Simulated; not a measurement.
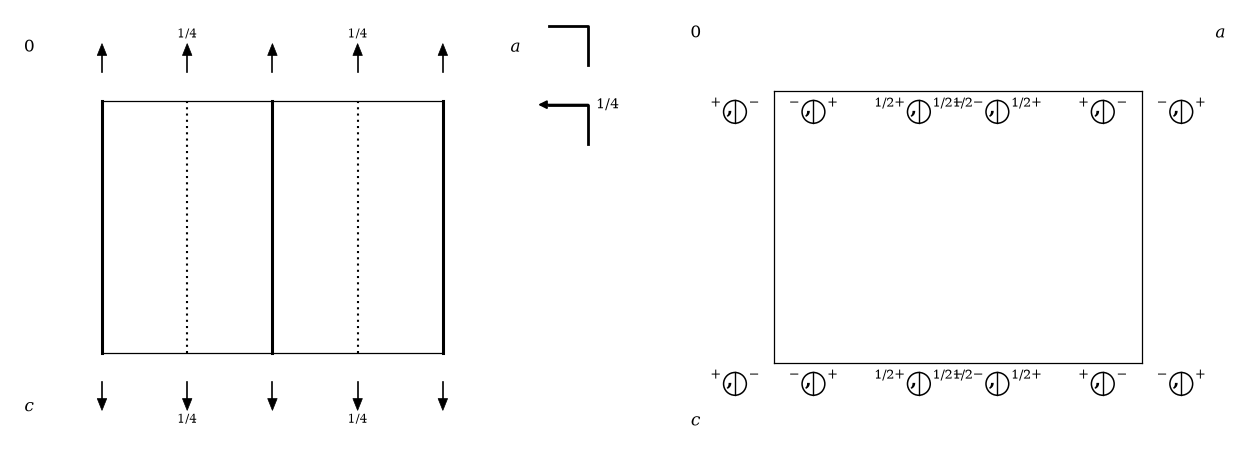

Symmetry elements (left) and general positions (right) of a space group, projected down b, computed from the operations of a computed or model structure of composition Al2Ga2SbN3.

Symbols follow the International Tables: origin at the upper left, the third axis towards the viewer; heavy, dashed, dotted, dash-dotted and dash-dot-dot lines are mirror, in-plane glide, out-of-plane glide, diagonal (n; with arrows d) and double (e) glide planes seen edge on; arrows at the rim are 2 (full head) and 2₁ (half head) axes in the plane; the corner sign is a plane parallel to the page; fractions are heights. Handed screw axes carry their printed symbol instead of tails.

A circle is a general position, a comma marks the mirror image, + and − with a fraction give the height (along the projection axis: ½+ is ½ plus the coordinate, − is its negative), and a split circle stands for two positions above each other.

Q: Which space group is it?

A: No. 35, Cmm2; C-centred orthorhombic, point group mm2, 8 general positions a cell.

Q: List the elements shown.

A: mirror planes normal to a, at x = 0, 1/2; b glide planes normal to a, at x = 1/4, 3/4; a mirror plane normal to b at height 0; an a glide plane normal to b at height 1/4; 2 axes along c at heights 0, 1/4. Heights repeat every half period.

Q: Write the general positions (in any order).

A: For each centring vector (0, 0, 0), (1/2, 1/2, 0):
x, y, z
−x, −y, z
−x, y, z
x, −y, z

The PBE cell relaxation behind this (8 atoms in its input) took 5.8 min of wall time on one thread of Intel Xeon 6975P-C (Granite Rapids), with a peak memory of 0.68 GiB. The command was `dft run input.yaml --threads 1 --pin off --max-ram 2560MiB --backend cpu --events-out ev --progress --plain --runs-dir out`. The host was shared, so the time is rough. The program was a development build.
